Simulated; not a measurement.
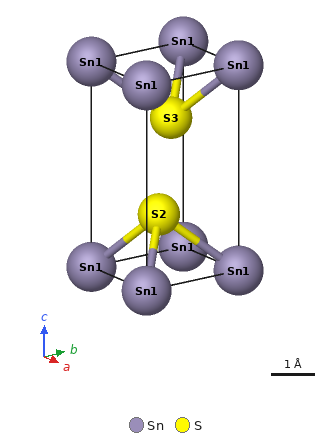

*The structure as given in the input (ball-and-stick view of the cell of the calculation, seen slightly off an axis; atoms are numbered from 1 in the order of the input).*

Run report: SnS₂, geometry relaxation (part 1 of 2)

The run: geometry relaxation of SnS₂ (P-3m1, 3 atoms in the cell). Method and program: DFT PBE, scalar-relativistic, plane waves, PAW, no spin polarisation.

The structure derives from an entry of the Crystallography Open Database. It belongs to a series of runs on one base structure; here: relaxed again at 30 GPa on a finer mesh. Figures and captions count atoms from 1; the log counts them from 0 in places.

### What the program printed
```
Engine: dft, aarch64-unknown-linux-gnu
Pseudopotentials: kind: paw
Pseudopotential: Sn, paw, valence charge 14, recommended cutoff 420 eV (normal), Sn.paw
Pseudopotential: S, paw, valence charge 6, recommended cutoff 420 eV (normal), S.paw
Functional definition: PBE
  parameter kappa = 0.804
  parameter beta = 0.06672455060314922
  exchange = pbe_x(kappa = kappa, mu = beta*pi^2/3)
  correlation = pbe_c(beta = beta)
Crystal: 3 atoms, lattice volume = 50.431 Å³
Basis set: ecut = 420 eV, 971 PW (Γ), exchange–correlation on 48×48×72 points (8 copies of the dense FFT grid, shifted against one another)
Bands: 17, of which v1, the nominal top of the filled ones, is band 13 counted from 1 (12 counted from 0)
Symmetry: 12 space group operations
Space group: P-3m1 (ITA 164), of the structure as read, at distance tolerance 3.7e-5 Å
k-points: 162 of 1440
Non-local potential: Sn, projectors of the file, l = 0: 2, l = 1: 2, l = 2: 2, l = 3: 2
Non-local potential: S, projectors of the file, l = 0: 2, l = 1: 2, l = 2: 2
PAW form: soft (Blöchl's): semilocal exchange-correlation on the pseudo side does not see the compensation charge
PAW one-centre angular grid: Sn, 590 points (default); XC on 64 Gauss nodes
PAW one-centre angular grid: S, 110 points (default); XC on 64 Gauss nodes
Initial density: superposition of atomic densities (neutral atoms: chi_scale 0, normalization atom), corrected by the library's trained network
Initial wavefunctions: pseudopotential atomic-orbital guess
Functional: x = pbe(κ = 0.804, μ = 0.2195149727645171), c = pbe(β = 0.06672455060314922)
SCF iter   1: F=—  HF=-7828.117934 eV  |F-HF|=—  |Δ(HF+E_count)|=         —  Δρ=2.81e-3  dr2=4.89e-3  ethr=1.77e-3  ⟨swp⟩=5.6  Hψ=15008  notcnv=0
preconditioner: auto → none  [metal: Δε(μ)=0.267 eV  Ē_g=16.762 eV  σ=0.150 eV  W_gap=0.38  n_scr=8 (ndim 8)  ℏωp=26.7 eV  f_vac=0.000  D(μ)=0.23/eV (n_scr^D=0)  sad-step TF]
SCF iter   2: F=—  HF=-7828.114933 eV  |F-HF|=—  |Δ(HF+E_count)|=   3.00e-3  Δρ=1.83e-3  dr2=2.73e-3  ethr=1.88e-5  ⟨swp⟩=2.4  Hψ=5591  notcnv=0
SCF iter   3: F=—  HF=-7828.114797 eV  |F-HF|=—  |Δ(HF+E_count)|=   1.36e-4  Δρ=1.12e-3  dr2=9.22e-4  ethr=1.05e-5  ⟨swp⟩=2.0  Hψ=4859  notcnv=0
SCF iter   4: F=—  HF=-7828.114448 eV  |F-HF|=—  |Δ(HF+E_count)|=   3.50e-4  Δρ=2.95e-4  dr2=3.52e-5  ethr=3.55e-6  ⟨swp⟩=3.0  Hψ=4806  notcnv=0
SCF iter   5: F=—  HF=-7828.114408 eV  |F-HF|=—  |Δ(HF+E_count)|=   3.95e-5  Δρ=1.18e-4  dr2=7.23e-6  ethr=1.35e-7  ⟨swp⟩=2.0  Hψ=4768  notcnv=0
SCF iter   6: F=—  HF=-7828.114408 eV  |F-HF|=—  |Δ(HF+E_count)|=   2.74e-7  Δρ=2.00e-5  dr2=1.55e-7  ethr=2.78e-8  ⟨swp⟩=2.0  Hψ=4863  notcnv=0
SCF iter   7: F=-7828.114408 eV  HF=-7828.114408 eV  |F-HF|=1.99e-8  |Δ(HF+E_count)|=   2.99e-8  Δρ=7.51e-6  dr2=2.19e-8  ethr=3.85e-10  ⟨swp⟩=9.3  Hψ=19637  notcnv=0
SCF 1 converged in 7 iterations: F = -7828.114408 eV  dr2 = 2.19e-8
  greatest PAW one-centre occupation: 0.993 electrons in one spin orbital (limit 2), on the Sn atom at site 0 (counted from 0), in its partial waves of l = 2
relax step   1: F+E_penalty+E_count = -7828.11440793 eV  Δ(F+E_penalty+E_count) = +0.000e0 eV  max|allowed force component| = 1.043e-1 eV/Å  Δτ_max = 0.0000 Å  P = +29.960 GPa  Ω = 50.431 Å³  (7 SCF iters, dr2 threshold 1.00e-7 eV, accepted)
Crystal: 3 atoms, lattice volume = 50.201 Å³
Basis set: ecut = 420 eV, 947 PW (Γ), exchange–correlation on 48×48×72 points (8 copies of the dense FFT grid, shifted against one another)
Initial density: handed on by an earlier stage of this run
Initial wavefunctions: those handed on with the density
iter 1 solved again at ethr=1.02e-6 eV; its pass at ethr=3.10e-3 eV (dr2=2.64e-4 eV) is discarded
SCF iter   1: F=—  HF=-7828.072447 eV  |F-HF|=—  |Δ(HF+E_count)|=         —  Δρ=6.88e-4  dr2=2.38e-4  ethr=1.02e-6  ⟨swp⟩=2.8  Hψ=17780  notcnv=0
preconditioner: auto → none  [metal: Δε(μ)=0.179 eV  Ē_g=16.753 eV  σ=0.150 eV  W_gap=0.27  n_scr=8 (ndim 8)  ℏωp=26.7 eV  f_vac=0.000  D(μ)=0.26/eV (n_scr^D=0)]
SCF iter   2: F=—  HF=-7828.072380 eV  |F-HF|=—  |Δ(HF+E_count)|=   6.69e-5  Δρ=3.02e-4  dr2=2.61e-5  ethr=9.17e-7  ⟨swp⟩=2.4  Hψ=3945  notcnv=0
SCF iter   3: F=—  HF=-7828.072381 eV  |F-HF|=—  |Δ(HF+E_count)|=   2.80e-7  Δρ=9.23e-5  dr2=5.35e-6  ethr=1.00e-7  ⟨swp⟩=2.0  Hψ=3927  notcnv=0
SCF iter   4: F=—  HF=-7828.072380 eV  |F-HF|=—  |Δ(HF+E_count)|=   4.52e-7  Δρ=3.08e-5  dr2=3.61e-7  ethr=2.06e-8  ⟨swp⟩=2.0  Hψ=3630  notcnv=0
iter 5 did not close the SCF: its close was put off for the readings that it lacked (scf_convergence_deferred on its scf_iter line)
SCF iter   5: F=-7828.072380 eV  HF=-7828.072380 eV  |F-HF|=3.90e-9  |Δ(HF+E_count)|=   7.60e-8  Δρ=6.99e-6  dr2=1.48e-8  ethr=1.39e-9  ⟨swp⟩=2.0  Hψ=3536  notcnv=0
SCF iter   6: F=-7828.072380 eV  HF=-7828.072380 eV  |F-HF|=3.25e-10  |Δ(HF+E_count)|=   7.67e-9  Δρ=8.98e-7  dr2=2.21e-10  ethr=5.71e-11  ⟨swp⟩=5.6  Hψ=16566  notcnv=0
SCF 2 converged in 6 iterations: F = -7828.072380 eV  dr2 = 2.21e-10
relax step   2: F+E_penalty+E_count = -7828.07238027 eV  Δ(F+E_penalty+E_count) = +4.203e-2 eV  max|allowed force component| = 1.443e-2 eV/Å  Δτ_max = 0.0108 Å  P = +30.291 GPa  Ω = 50.201 Å³  energy of the carried Pulay correction = +1.108e-4 eV  (6 SCF iters, dr2 threshold 3.00e-7 eV, accepted)
Crystal: 3 atoms, lattice volume = 50.379 Å³
iter 1 solved again at ethr=3.74e-7 eV; its pass at ethr=3.10e-3 eV (dr2=9.72e-5 eV) is discarded
SCF iter   1: F=—  HF=-7828.105717 eV  |F-HF|=—  |Δ(HF+E_count)|=         —  Δρ=3.40e-4  dr2=9.07e-5  ethr=3.74e-7  ⟨swp⟩=2.9  Hψ=17396  notcnv=0
preconditioner: auto → none  [metal: Δε(μ)=0.198 eV  Ē_g=16.731 eV  σ=0.150 eV  W_gap=0.30  n_scr=8 (ndim 8)  ℏωp=26.7 eV  f_vac=0.000  D(μ)=0.26/eV (n_scr^D=0)]
SCF iter   2: F=—  HF=-7828.105686 eV  |F-HF|=—  |Δ(HF+E_count)|=   3.08e-5  Δρ=1.37e-4  dr2=1.41e-5  ethr=3.49e-7  ⟨swp⟩=2.0  Hψ=3684  notcnv=0
SCF iter   3: F=—  HF=-7828.105684 eV  |F-HF|=—  |Δ(HF+E_count)|=   2.72e-6  Δρ=6.39e-5  dr2=1.47e-6  ethr=5.41e-8  ⟨swp⟩=2.0  Hψ=3544  notcnv=0
iter 4 did not close the SCF: its close was put off for the readings that it lacked (scf_convergence_deferred on its scf_iter line)
SCF iter   4: F=-7828.105684 eV  HF=-7828.105684 eV  |F-HF|=2.45e-8  |Δ(HF+E_count)|=   7.61e-8  Δρ=1.77e-5  dr2=9.68e-8  ethr=5.64e-9  ⟨swp⟩=2.6  Hψ=4039  notcnv=0
iter 5 did not close the SCF: its close was put off for the readings that it lacked (scf_convergence_deferred on its scf_iter line)
SCF iter   5: F=-7828.105684 eV  HF=-7828.105684 eV  |F-HF|=1.90e-10  |Δ(HF+E_count)|=   3.33e-8  Δρ=2.00e-6  dr2=1.88e-9  ethr=3.72e-10  ⟨swp⟩=2.8  Hψ=4288  notcnv=0
SCF iter   6: F=-7828.105684 eV  HF=-7828.105684 eV  |F-HF|=1.64e-11  |Δ(HF+E_count)|=  3.36e-10  Δρ=2.40e-7  dr2=2.11e-11  ethr=7.25e-12  ⟨swp⟩=5.2  Hψ=15097  notcnv=0
SCF 3 converged in 6 iterations: F = -7828.105684 eV  dr2 = 2.11e-11
relax step   3: F+E_penalty+E_count = -7828.10568380 eV  Δ(F+E_penalty+E_count) = -3.330e-2 eV  max|allowed force component| = 2.753e-2 eV/Å  Δτ_max = 0.0001 Å  P = +29.612 GPa  Ω = 50.379 Å³  energy of the carried Pulay correction = +2.516e-5 eV  (6 SCF iters, dr2 threshold 3.00e-7 eV, accepted)
Crystal: 3 atoms, lattice volume = 50.292 Å³
iter 1 solved again at ethr=1.41e-7 eV; its pass at ethr=3.10e-3 eV (dr2=3.66e-5 eV) is discarded
SCF iter   1: F=—  HF=-7828.089634 eV  |F-HF|=—  |Δ(HF+E_count)|=         —  Δρ=3.25e-4  dr2=4.74e-5  ethr=1.41e-7  ⟨swp⟩=3.0  Hψ=17863  notcnv=0
preconditioner: auto → none  [metal: Δε(μ)=0.207 eV  Ē_g=16.745 eV  σ=0.150 eV  W_gap=0.31  n_scr=8 (ndim 8)  ℏωp=26.7 eV  f_vac=0.000  D(μ)=0.26/eV (n_scr^D=0)]
SCF iter   2: F=—  HF=-7828.089611 eV  |F-HF|=—  |Δ(HF+E_count)|=   2.29e-5  Δρ=1.32e-4  dr2=6.76e-6  ethr=1.41e-7  ⟨swp⟩=2.5  Hψ=4010  notcnv=0
iter 3 did not close the SCF: its close was put off for the readings that it lacked (scf_convergence_deferred on its scf_iter line)
SCF iter   3: F=-7828.089610 eV  HF=-7828.089610 eV  |F-HF|=4.77e-9  |Δ(HF+E_count)|=   8.67e-7  Δρ=1.80e-5  dr2=1.13e-7  ethr=2.60e-8  ⟨swp⟩=2.3  Hψ=3972  notcnv=0
iter 4 did not close the SCF: its close was put off for the readings that it lacked (scf_convergence_deferred on its scf_iter line)
SCF iter   4: F=-7828.089610 eV  HF=-7828.089610 eV  |F-HF|=5.11e-8  |Δ(HF+E_count)|=   4.81e-8  Δρ=6.50e-6  dr2=6.28e-8  ethr=4.36e-10  ⟨swp⟩=2.0  Hψ=3763  notcnv=0
iter 5 did not close the SCF: its close was put off for the readings that it lacked (scf_convergence_deferred on its scf_iter line)
SCF iter   5: F=-7828.089610 eV  HF=-7828.089610 eV  |F-HF|=1.09e-10  |Δ(HF+E_count)|=   1.60e-8  Δρ=1.22e-6  dr2=5.49e-10  ethr=2.41e-10  ⟨swp⟩=2.0  Hψ=3611  notcnv=0
SCF iter   6: F=-7828.089610 eV  HF=-7828.089610 eV  |F-HF|=1.82e-12  |Δ(HF+E_count)|=  2.40e-10  Δρ=2.08e-7  dr2=1.32e-11  ethr=2.11e-12  ⟨swp⟩=5.0  Hψ=14517  notcnv=0
SCF 4 converged in 6 iterations: F = -7828.089610 eV  dr2 = 1.32e-11
relax step   4: F+E_penalty+E_count = -7828.08961046 eV  Δ(F+E_penalty+E_count) = +1.607e-2 eV  max|allowed force component| = 1.711e-2 eV/Å  Δτ_max = 0.0009 Å  P = +30.039 GPa  Ω = 50.292 Å³  energy of the carried Pulay correction = +6.706e-5 eV  (6 SCF iters, dr2 threshold 3.00e-7 eV, accepted)
Crystal: 3 atoms, lattice volume = 50.288 Å³
iter 1 solved again at ethr=2.00e-8 eV; its pass at ethr=3.10e-3 eV (dr2=5.21e-6 eV) is discarded
SCF iter   1: F=—  HF=-7828.088854 eV  |F-HF|=—  |Δ(HF+E_count)|=         —  Δρ=1.11e-4  dr2=6.19e-6  ethr=2.00e-8  ⟨swp⟩=3.0  Hψ=17426  notcnv=0
preconditioner: auto → none  [metal: Δε(μ)=0.196 eV  Ē_g=16.742 eV  σ=0.150 eV  W_gap=0.30  n_scr=8 (ndim 8)  ℏωp=26.7 eV  f_vac=0.000  D(μ)=0.26/eV (n_scr^D=0)]
SCF iter   2: F=—  HF=-7828.088843 eV  |F-HF|=—  |Δ(HF+E_count)|=   1.14e-5  Δρ=4.41e-5  dr2=7.08e-7  ethr=2.00e-8  ⟨swp⟩=2.0  Hψ=3537  notcnv=0
SCF iter   3: F=—  HF=-7828.088843 eV  |F-HF|=—  |Δ(HF+E_count)|=   1.10e-7  Δρ=1.25e-5  dr2=1.53e-7  ethr=2.72e-9  ⟨swp⟩=2.0  Hψ=3943  notcnv=0
iter 4 did not close the SCF: its close was put off for the readings that it lacked (scf_convergence_deferred on its scf_iter line)
SCF iter   4: F=-7828.088843 eV  HF=-7828.088843 eV  |F-HF|=3.04e-10  |Δ(HF+E_count)|=   3.35e-8  Δρ=4.12e-6  dr2=4.65e-9  ethr=5.90e-10  ⟨swp⟩=2.0  Hψ=3606  notcnv=0
iter 5 did not close the SCF: its close was put off for the readings that it lacked (scf_convergence_deferred on its scf_iter line)
SCF iter   5: F=-7828.088843 eV  HF=-7828.088843 eV  |F-HF|=0.00e0  |Δ(HF+E_count)|=   1.05e-9  Δρ=6.61e-7  dr2=1.18e-10  ethr=1.79e-11  ⟨swp⟩=2.3  Hψ=3794  notcnv=0
SCF iter   6: F=-7828.088843 eV  HF=-7828.088843 eV  |F-HF|=0.00e0  |Δ(HF+E_count)|=  2.55e-11  Δρ=9.30e-8  dr2=2.29e-12  ethr=1.00e-12  ⟨swp⟩=4.5  Hψ=14016  notcnv=0
SCF 5 converged in 6 iterations: F = -7828.088843 eV  dr2 = 2.29e-12
relax step   5: F+E_penalty+E_count = -7828.08884290 eV  Δ(F+E_penalty+E_count) = +7.676e-4 eV  max|allowed force component| = 3.905e-4 eV/Å  Δτ_max = 0.0009 Å  P = +30.001 GPa  Ω = 50.288 Å³  energy of the carried Pulay correction = +6.911e-5 eV  (6 SCF iters, accepted)
Initial wavefunctions: pseudopotential atomic-orbital guess (no wavefunctions were taken with the density)
iter 1 solved again at ethr=5.13e-7 eV; its pass at ethr=3.10e-3 eV (dr2=1.33e-4 eV) is discarded
SCF iter   1: F=—  HF=-7828.088785 eV  |F-HF|=—  |Δ(HF+E_count)|=         —  Δρ=6.90e-6  dr2=4.87e-9  ethr=5.13e-7  ⟨swp⟩=2.8  Hψ=21651  notcnv=0
eigensolver tolerance schedule: the retry pair's looser diagonalisation over-reported the residual by 27385.44 of it (diagonalisation noise at an unbounded share of the residual, at the tolerance the schedule requests for it); recorded, not acted on — ethr = c·dr2/N_el stays at c = 1.0e-1
preconditioner: auto → none  [metal: Δε(μ)=0.197 eV  Ē_g=16.742 eV  σ=0.150 eV  W_gap=0.30  n_scr=8 (ndim 8)  ℏωp=26.7 eV  f_vac=0.000  D(μ)=0.26/eV (n_scr^D=0)]
SCF iter   2: F=—  HF=-7828.088775 eV  |F-HF|=—  |Δ(HF+E_count)|=   9.45e-6  Δρ=3.69e-6  dr2=2.89e-9  ethr=1.87e-11  ⟨swp⟩=3.9  Hψ=7446  notcnv=0
SCF iter   3: F=—  HF=-7828.088775 eV  |F-HF|=—  |Δ(HF+E_count)|=   2.60e-9  Δρ=2.01e-6  dr2=4.10e-10  ethr=1.11e-11  ⟨swp⟩=2.0  Hψ=3524  notcnv=0
SCF iter   4: F=—  HF=-7828.088775 eV  |F-HF|=—  |Δ(HF+E_count)|=   1.40e-9  Δρ=3.68e-7  dr2=6.81e-11  ethr=1.58e-12  ⟨swp⟩=2.0  Hψ=4321  notcnv=0
SCF iter   5: F=—  HF=-7828.088775 eV  |F-HF|=—  |Δ(HF+E_count)|=  8.19e-12  Δρ=1.19e-7  dr2=9.41e-12  ethr=1.00e-12  ⟨swp⟩=2.1  Hψ=3414  notcnv=0
SCF iter   6: F=-7828.088775 eV  HF=-7828.088775 eV  |F-HF|=9.09e-13  |Δ(HF+E_count)|=  9.09e-13  Δρ=2.93e-8  dr2=4.54e-13  ethr=1.00e-12  ⟨swp⟩=5.8  Hψ=10806  notcnv=0
SCF 6 converged in 6 iterations: F = -7828.088775 eV  dr2 = 4.54e-13
relax step   6: F+E_penalty+E_count = -7828.08877514 eV  Δ(F+E_penalty+E_count) = +6.776e-5 eV  max|allowed force component| = 4.393e-4 eV/Å  Δτ_max = 0.0000 Å  P = +29.999 GPa  Ω = 50.288 Å³  stress off target by 2.69e-3 GPa  SCF on the basis re-selected at this cell (its energy is not comparable with the rows above)  (6 SCF iters)
```

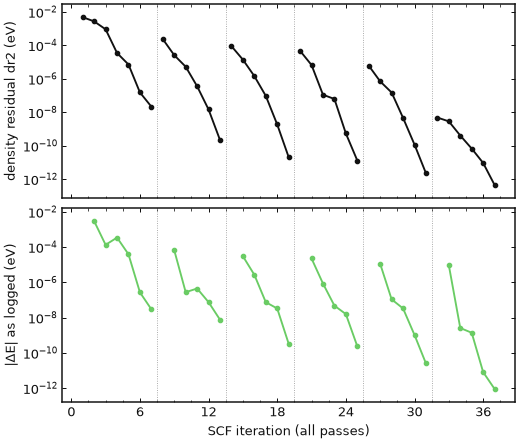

*Convergence of the self-consistent field: density residual dr2 and size of the energy change against the SCF iteration. The dotted lines part the SCF passes of the relaxation: geometry steps, rejected trials and re-solves on a re-selected basis.*

The 6 passes take 6 to 7 iterations each, 37 in all.

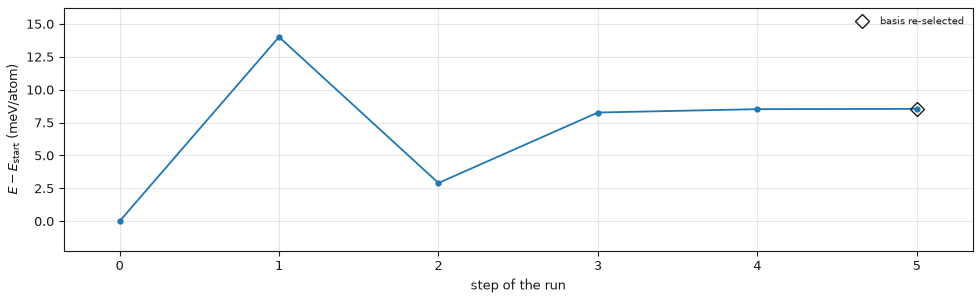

*Progress of the relaxation, step by step (the first geometry is step 0 here and step 1 in the log).*

Time and hardware: the PBE cell relaxation behind this (3 atoms in its input) needed 62 s on one thread of Arm Neoverse V1, with a peak memory of 0.42 GiB. Launch command: `dft run input.yaml --threads 1 --pin off --max-ram 3072MiB --backend cpu --events-out ev --progress --plain --runs-dir out`. The host was shared, and the program was a development build.
